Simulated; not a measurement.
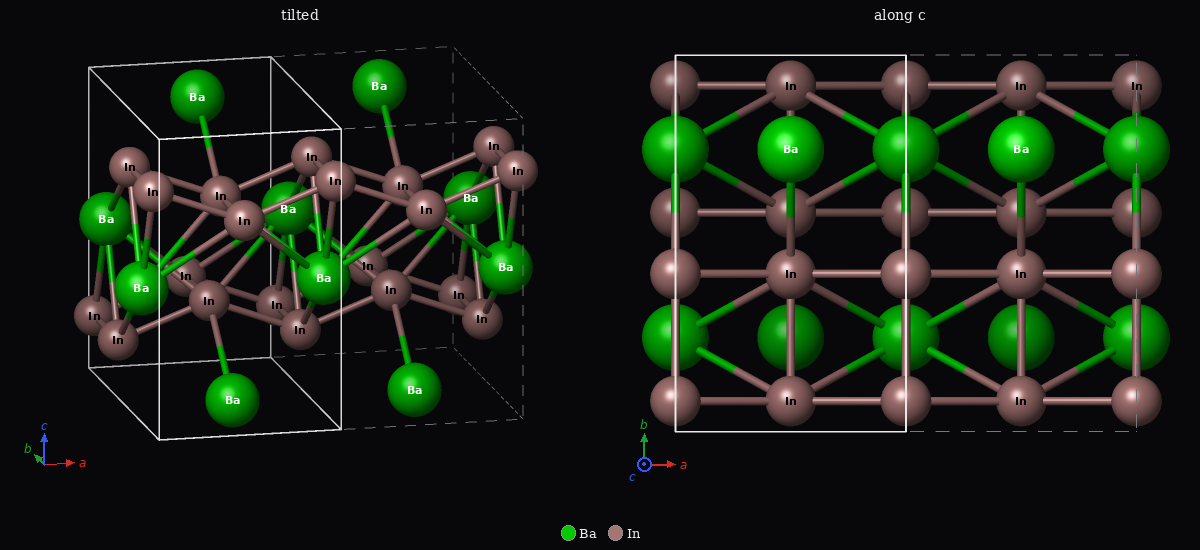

The figure gives a ball-and-stick picture of the atoms, viewed slightly off an axis and along the c axis. The drawing covers 2×1×1 cells, and the solid lines enclose one conventional unit cell. Cell: a = 5.368 Å, b = 8.764 Å, c = 8.888 Å, α = 90.00°, β = 90.00°, γ = 90.00°.

- The formula is BaIn2.
- The structure has Imma (No. 74) symmetry and a body-centred orthorhombic lattice.
- One cell contains 4 Ba, 8 In, 12 atoms in all.
- About every Ba there are eight In at about 3.5 to 3.8 Å. Each In atom has four Ba and three In (about 3.5 to 3.8 Å to Ba, 2.9 to 3.0 Å to In) around it.
- The bonds build a three-dimensional framework.

Provenance: a structure listed in the Materials Project. The cell was then strained or its atoms displaced on purpose. It went into a calculation with the program.

At this level of theory the cell isn't at rest (force components up to 1.1 eV/Å), so its distances can differ from those at equilibrium, the more so the softer the solid.

The PBE single point behind this (6 atoms in its input) took 60 s on one thread (processor not recorded). The program was a development build.
